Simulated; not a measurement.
## RhO2: band-structure calculation

System: RhO2 (P4₂/mnm, 6 atoms in the cell).
Method: DFT PBE, scalar-relativistic, plane waves, PAW, no spin polarisation.

The structure derives from an entry of the Crystallography Open Database. Figures and captions count atoms from 1; the log counts them from 0 in places.

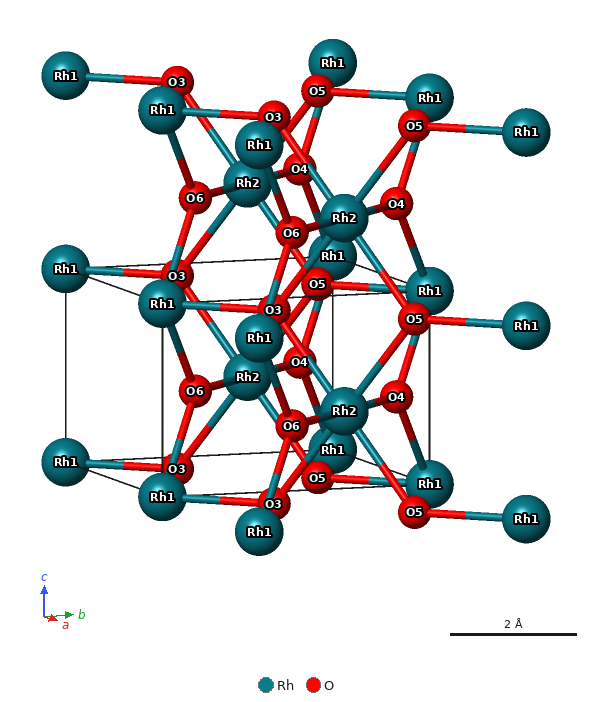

The structure (ball-and-stick view of the cell of the calculation, repeated 2 × 1 × 2, seen slightly off an axis; atoms are numbered from 1 in the order of the input).

Key numbers:

| quantity | value |
| --- | --- |
| outcome | converged |
| space group (tolerance 0.01 Å) | P4₂/mnm (136) |
| electrons treated | 58 |
| free energy | −15070.4504 eV |
| Fermi energy | 12.240 eV |
| gap on the k-point mesh | none (metallic) |
| pressure | 0.02 GPa |
| largest force (length of the vector) | 0.002 eV/Å |
| hardware | 1 thread of Arm Neoverse V2, 24 GiB of memory available, shared host |
| wall time | 87 s |
| peak memory | 0.64 GiB |

Input file:
```yaml
crystal:
  lattice:
    - [4.5282497697, 0.0, 0.0]
    - [0.0, 4.5282497697, 0.0]
    - [0.0, 0.0, 3.1081946126]
  atoms:
    - { symbol: Rh, position: [0.0, 0.0, 0.0] }
    - { symbol: Rh, position: [0.5, 0.5, 0.5] }
    - { symbol: O, position: [0.3068411343, 0.3068411343, 0.0] }
    - { symbol: O, position: [0.1931588657, 0.8068411343, 0.5] }
    - { symbol: O, position: [0.6931588657, 0.6931588657, 0.0] }
    - { symbol: O, position: [0.8068411343, 0.1931588657, 0.5] }
basis:
  ecutwfc: 420
kpoints:
  mp_grid: { grid: [8, 8, 12] }
  band_path:
    path:
      - [[0.0, 0.0, 0.0], [0.0, 0.5, 0.0], [0.5, 0.5, 0.0], [0.0, 0.0, 0.0], [0.0, 0.0, 0.5], [0.0, 0.5, 0.5], [0.5, 0.5, 0.5], [0.0, 0.0, 0.5]]
      - [[0.0, 0.5, 0.0], [0.0, 0.5, 0.5]]
      - [[0.5, 0.5, 0.0], [0.5, 0.5, 0.5]]
    npoints: 14
hamiltonian:
  xc: pbe
scf:
  occupations: { method: gaussian, width: 0.1 }
  n_extra_bands: 15
output:
  forces: true
  stress: true
  eigenvalues: true
  populations: true
  dos: { projected: true, de: 0.02, nscf_kmesh: { grid: [12, 12, 18] } }
  bader: true
  write_density: true
  write_potential: true
  elf: true
  volumetric_format: npy
```

Command:
```bash
dft run input.yaml --threads 1 --pin off --max-ram 2560MiB --backend cpu --events-out ev --progress --plain --runs-dir out
```

Log:
```
scf.n_extra_bands = 15 over 29 filled bands (N_el = 58.0): the run solves 44 bands
Engine: dft, aarch64-unknown-linux-gnu
Pseudopotentials: kind: paw
Pseudopotential: Rh, paw, valence charge 17, recommended cutoff 420 eV (normal), Rh.paw
Pseudopotential: O, paw, valence charge 6, recommended cutoff 420 eV (normal), O.paw
Functional definition: PBE
  parameter kappa = 0.804
  parameter beta = 0.06672455060314922
  exchange = pbe_x(kappa = kappa, mu = beta*pi^2/3)
  correlation = pbe_c(beta = beta)
Crystal: 6 atoms, lattice volume = 63.734 Å³
Basis set: ecut = 420 eV, 1227 PW (Γ), exchange–correlation on 64×64×48 points (8 copies of the dense FFT grid, shifted against one another)
Bands: 44, of which v1, the nominal top of the filled ones, is band 29 counted from 1 (28 counted from 0)
Symmetry: 16 space group operations
Space group: P42/mnm (ITA 136), of the structure as read, at distance tolerance 4.0e-5 Å
k-points: 105 of 768
Non-local potential: Rh, projectors of the file, l = 0: 3, l = 1: 2, l = 2: 2, l = 3: 1
Non-local potential: O, projectors of the file, l = 0: 2, l = 1: 2, l = 2: 1
PAW form: soft (Blöchl's): semilocal exchange-correlation on the pseudo side does not see the compensation charge
PAW one-centre angular grid: Rh, 590 points (default); XC on 64 Gauss nodes
PAW one-centre angular grid: O, 110 points (default); XC on 64 Gauss nodes
Initial density: superposition of atomic densities (neutral atoms: chi_scale 0, normalization atom), corrected by the library's trained network
Initial wavefunctions: pseudopotential atomic-orbital guess
Functional: x = pbe(κ = 0.804, μ = 0.2195149727645171), c = pbe(β = 0.06672455060314922)
SCF iter   1: F=—  HF=-15070.448859 eV  |F-HF|=—  |Δ(HF+E_count)|=         —  Δρ=2.99e-3  dr2=1.45e-3  ethr=1.77e-3  ⟨swp⟩=5.3  Hψ=18630  notcnv=0  defer=349
preconditioner: auto → LDOS  [metal: Δε(μ)=0.008 eV  Ē_g=16.642 eV  σ=0.100 eV  W_gap=0.04  n_scr=18 (ndim 8)  ℏωp=30.1 eV  f_vac=0.044  D(μ)=3.90/eV (n_scr^D=38)  β→1.0]
SCF iter   2: F=—  HF=-15070.450550 eV  |F-HF|=—  |Δ(HF+E_count)|=   1.69e-3  Δρ=1.47e-3  dr2=4.31e-4  ethr=2.50e-6  ⟨swp⟩=2.4  Hψ=8578  notcnv=0  defer=440
SCF iter   3: F=—  HF=-15070.450417 eV  |F-HF|=—  |Δ(HF+E_count)|=   1.33e-4  Δρ=2.49e-4  dr2=2.13e-5  ethr=7.44e-7  ⟨swp⟩=2.0  Hψ=6415  notcnv=0  defer=440
SCF iter   4: F=—  HF=-15070.450364 eV  |F-HF|=—  |Δ(HF+E_count)|=   5.32e-5  Δρ=4.50e-5  dr2=7.46e-7  ethr=3.68e-8  ⟨swp⟩=2.9  Hψ=7146  notcnv=0  defer=440
SCF iter   5: F=—  HF=-15070.450364 eV  |F-HF|=—  |Δ(HF+E_count)|=   1.92e-7  Δρ=2.47e-5  dr2=3.87e-7  ethr=1.29e-9  ⟨swp⟩=2.0  Hψ=5645  notcnv=0  defer=440
SCF iter   6: F=-15070.450364 eV  HF=-15070.450364 eV  |F-HF|=3.85e-8  |Δ(HF+E_count)|=   3.90e-8  Δρ=1.22e-5  dr2=6.68e-8  ethr=1.72e-10  ⟨swp⟩=12.5  Hψ=32830  notcnv=0
SCF 1 converged in 6 iterations: F = -15070.450364 eV  dr2 = 6.68e-8
  greatest PAW one-centre occupation: 1.000 electrons in one spin orbital (limit 2), on the Rh atom at site 1 (counted from 0), in its partial waves of l = 0
NSCF: frozen V_eff on 129 k-points
NSCF: frozen V_eff on 280 k-points
SCF converged after 6 iterations
Free energy (F): -15070.450364 eV
Harris-Foulkes:  -15070.450364 eV  (|F-HF|=3.85e-8)
Internal energy: -15070.430801 eV  (E = F + TS)
E sigma→0 (E₀):  -15070.440583 eV
Entropy (-TS):   -0.019563 eV (-3.260 meV/atom)
Fermi energy:    12.239803 eV
--- Per-component energies (eV) ---
  E_band       = -466.831241
  E_kinetic    = 1834.549160
  E_local      = -5542.867692  (includes V_loc(G=0)·N_el)
  E_nonlocal   = 897.371883
  E_hartree    = 1974.378819
  E_xc         = -733.181929
  E_vxc        = -926.216223  (∫ρ·V_xc dr)
  E_paw        = -7801.983080  (= ΣΔE_a)
  E_vpaw       = -678.425303  (= ΣTr[D̂ρ^β])
  E_aug_tail   = 0.011854  (compensation charges beyond the density's cutoff)
  E_ewald      = -5698.709815
  E_smearing   = -0.019563  (= −TS)
  E_closure    = 0.000000  (closes the sum)
  Σ components = -15070.450364   (vs F -15070.450364, Δ=0.00e0)
--- Forces (eV/Å), atoms counted from 1 ---
  atom   1  Rh     0.00000000    -0.00000000     0.00000000
  atom   2  Rh     0.00000000     0.00000000     0.00000000
  atom   3  O     -0.00134017    -0.00134017     0.00000000
  atom   4  O      0.00134017    -0.00134017     0.00000000
  atom   5  O      0.00134017     0.00134017     0.00000000
  atom   6  O     -0.00134017     0.00134017     0.00000000
  max |Σ_I F_I| component: 6.94e-18 eV/Å
--- Stress (GPa, compression-positive) ---
        0.011647       0.000000       0.000000
        0.000000       0.011647       0.000000
        0.000000       0.000000       0.032356
  P = ⅓ Tr σ = 0.0185 GPa (0.185 kbar)
--- Band table (eV; the first three rows and the last of 105) ---
  k-point 0: bands = ["-67.5519", "-67.5486", "-35.5085", "-35.5085", "-35.3727", "-35.3592", "-35.3033", "-35.3033", "-7.6892", "-6.5910", "-5.7555", "-5.7555", "3.8775", "4.0097", "5.3543", "5.3543", "5.3630", "8.1868", "8.2472", "8.2472", "9.6879", "9.7228", "9.8942", "9.9176", "9.9176", "10.2675", "10.2675", "10.4536", "10.8687", "12.4760", "13.0763", "15.7071", "15.7071", "16.9286", "18.2630", "22.0318", "22.0318", "25.7244", "25.9345", "27.1463", "28.4131", "29.1510", "29.8629", "29.8629"]
  k-point 1: bands = ["-67.5514", "-67.5483", "-35.5079", "-35.5079", "-35.3801", "-35.3671", "-35.3022", "-35.3022", "-7.6311", "-6.5618", "-5.7876", "-5.7876", "3.9445", "4.1015", "5.3875", "5.3875", "5.4330", "7.9370", "8.3111", "8.3111", "9.0697", "9.4678", "9.4678", "9.8970", "10.2112", "10.4649", "10.7177", "10.7177", "10.7933", "12.6560", "13.0224", "15.5484", "15.5484", "16.7880", "18.4806", "22.2885", "22.2885", "25.7035", "25.9538", "27.1983", "28.2170", "28.9735", "29.7760", "29.7760"]
  k-point 2: bands = ["-67.5502", "-67.5473", "-35.5062", "-35.5062", "-35.4002", "-35.3886", "-35.2993", "-35.2993", "-7.4660", "-6.4858", "-5.8740", "-5.8740", "4.1323", "4.3618", "5.4896", "5.4896", "5.6406", "7.3670", "8.3689", "8.4395", "8.4395", "8.9478", "8.9478", "9.8305", "10.4502", "10.5673", "10.6558", "11.2699", "11.2699", "12.8649", "13.0753", "15.1703", "15.1703", "16.3832", "19.0876", "22.9552", "22.9552", "25.5827", "26.0154", "27.3221", "27.8033", "28.5541", "29.2592", "29.5052"]
  k-point 104: bands = ["-67.5440", "-67.5440", "-35.4997", "-35.4997", "-35.4787", "-35.4787", "-35.2878", "-35.2878", "-6.3365", "-6.3365", "-6.3146", "-6.3146", "5.4292", "5.4292", "5.4460", "5.4460", "6.0093", "6.0093", "7.2874", "7.2874", "8.6029", "8.6029", "9.8651", "9.8651", "10.5149", "10.5149", "11.2831", "11.2831", "11.7745", "11.7745", "14.1786", "14.1786", "14.8649", "14.8649", "22.6634", "22.6634", "24.4856", "24.4856", "25.1488", "25.1488", "26.2878", "26.2878", "30.3613", "30.3613"]
--- Löwdin populations: 6 sites ---
  site symbol       q [e]
     0     Rh     15.7035
     1     Rh     15.7035
     2      O      6.5929
     3      O      6.5929
     4      O      6.5929
     5      O      6.5929
  spilling = 0.003819 (of n_electrons = 58.000000)
--- Bader charges: 6 sites ---
  site symbol  charge [e]  shift [e]
     0     Rh      1.6085     0.0005
     1     Rh      1.6085     0.0005
     2      O     -0.8042     0.0003
     3      O     -0.8042     0.0003
     4      O     -0.8042     0.0003
     5      O     -0.8042     0.0003
  estimated error of the sums over rays = 2.9e-4 e
```

File populations.tsv:
```
# site	symbol	l	j	q
# orbitals = lowdin
# n_electrons = 58.000000
# spilling = 0.003819
0	Rh	0_4S	-	1.991584
0	Rh	0_5S	-	0.423711
0	Rh	1_4P	-	5.991647
0	Rh	2_4D	-	7.296561
1	Rh	0_4S	-	1.991584
1	Rh	0_5S	-	0.423711
1	Rh	1_4P	-	5.991647
1	Rh	2_4D	-	7.296561
2	O	0_2S	-	1.788520
2	O	1_2P	-	4.804347
3	O	0_2S	-	1.788520
3	O	1_2P	-	4.804347
4	O	0_2S	-	1.788520
4	O	1_2P	-	4.804347
5	O	0_2S	-	1.788520
5	O	1_2P	-	4.804347
```

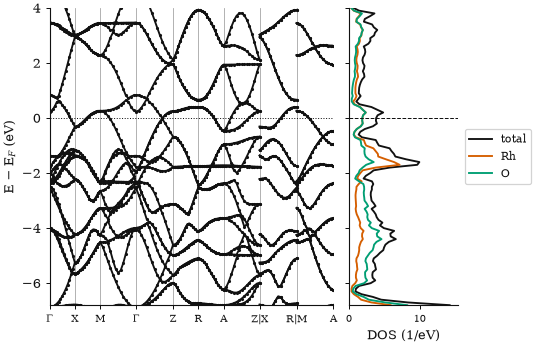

Band structure along Γ–X–M–Γ–Z–R–A–Z|X–R|M–A and density of states (projected on Löwdin-orthogonalised atomic shells), with energies from the Fermi level. Bands cross the Fermi level: a metal at this level of theory.

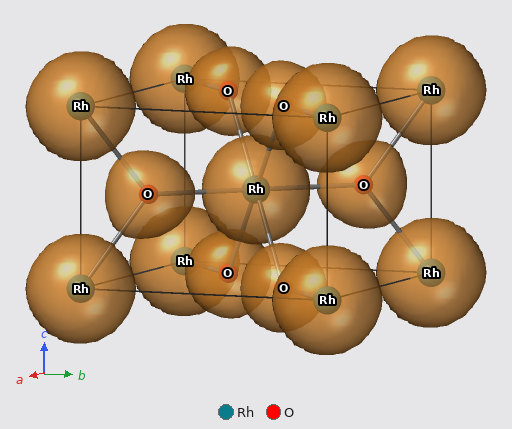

Isosurface of the valence electron density at 1 e/Å³ (orange), seen slightly off an axis. Sticks mark near contacts. The outline is the cell set on symmetry axes. At this value the density breaks into separate islands; it holds about 75 % of the electrons treated as valence (semicore included). It is pinched off along the Rh–O (1.96 Å) contacts. On the grid the lowest density along these lines, outside the cores, is 0.85 e/Å³ (Rh–O, 1.96 Å). The fields are those of the smooth PAW valence density.

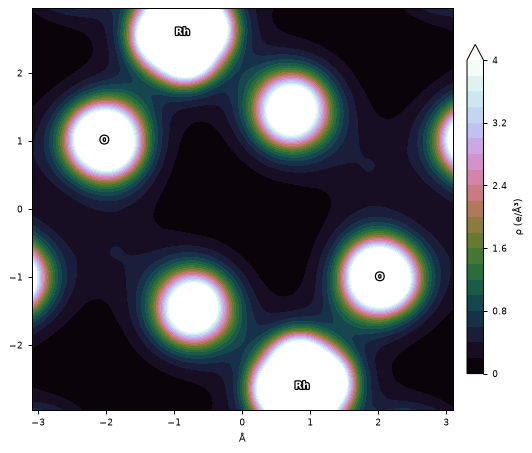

Valence electron density on the (111) plane of the conventional cell. The plane passes through Rh and O nuclei. Rh–O (1.96 Å): ρ at the midpoint is about 0.86 e/Å³. Away from the nuclei the density in this plane falls to 0.03 e/Å³ at its lowest.

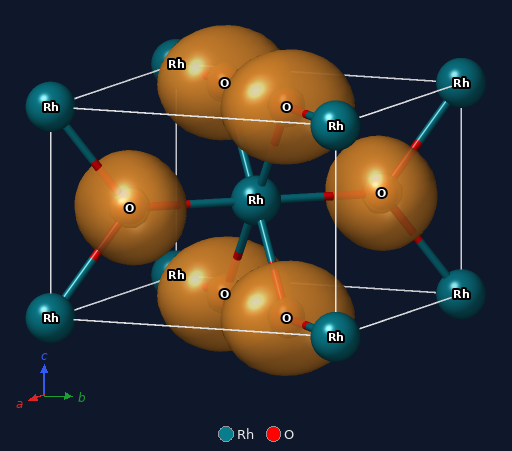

Isosurface of the electron localisation function at 0.6 (orange), seen slightly off an axis. Only the valence region is drawn (cores and ρ < 0.01 e/Å³ removed). Sticks mark near contacts. The outline is the cell set on symmetry axes. Along the contacts the grid gives the following. Rh–O (1.96 Å): the ELF is about 0.20 at the midpoint; no shared pair; the contact is polar.
